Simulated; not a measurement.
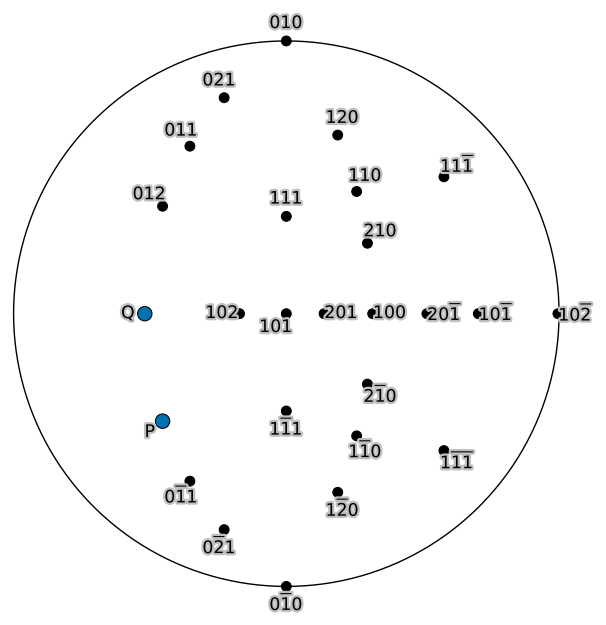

For InGaAs2, the geometry relaxed with the program, DFT, PBEsol, plane waves, PAW: stereographic projection of plane normals (upper hemisphere) centred on (1 0 1). Geometry calculated from the standardised cell; symmetry tolerance 0.002 Å.

a = 4.150 Å, b = 4.150 Å, c = 5.894 Å, α = 90.00°, β = 90.00°, γ = 90.00°.

Q: Index the poles marked P, Q.

A: P is (0 −1 2), 62.0° from the centre; Q is (0 0 1), 54.9° from the centre.

Q: What is the angle between the normals of (0 −2 1) and (1 2 0), and what are their d_hkl = 1/|g|?

A: 147.5°; d = 1.957 Å and 1.856 Å.

Cost: a run of the PBEsol relaxation behind this (4 atoms in its input) took 25 s (wall time) on 2 threads of Arm Neoverse V1, with a peak memory of 0.41 GiB. The host was shared, so the time is rough. The program was a development build.
